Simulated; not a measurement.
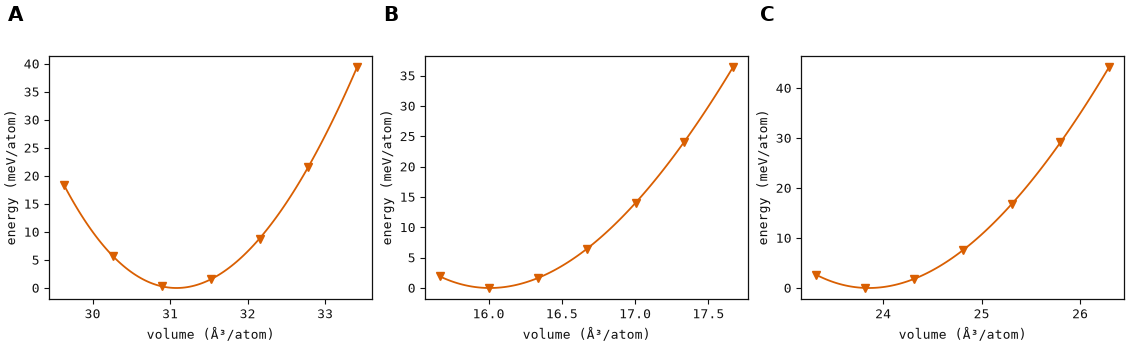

Each panel shows the energy against volume for one of these solids: Al, P6_3/mmc (No. 194); C, P-3m1 (No. 164); CdS, F-43m (No. 216).

Method: all-electron LAPW DFT, no spin polarisation; energies at scaled volumes of the given cell, shape and fractions fixed, counted from the fit's minimum, third-order Birch-Murnaghan fit. Level: LDA.

Q: Which panel belongs to which solid?

A: A is C (energy from 0.30 meV/atom to 39.44 meV/atom, V0 31.08 Å³/atom, B0 80.7 GPa); B is Al (energy from 0.00 meV/atom to 36.46 meV/atom, V0 16.01 Å³/atom, B0 81.3 GPa); C is CdS (energy from 0.01 meV/atom to 44.25 meV/atom, V0 23.85 Å³/atom, B0 68.1 GPa).

For Al, limits of the calculation: the atomic fractions, and in a volume scan the shape, are frozen while scaling, which makes layered, chain and framework solids too stiff.

For C, limits of the calculation: the atomic fractions, and in a volume scan the shape, are frozen while scaling, which makes layered, chain and framework solids too stiff.

Time and hardware: 3 timed runs behind this (LDA equation of state; inputs of 2 to 4 atoms) needed 30 s to 2.3 min of wall time each, on 1 to 2 threads of various Arm Neoverse and Intel Xeon processors. The hosts were shared with other jobs. The program was a development build.
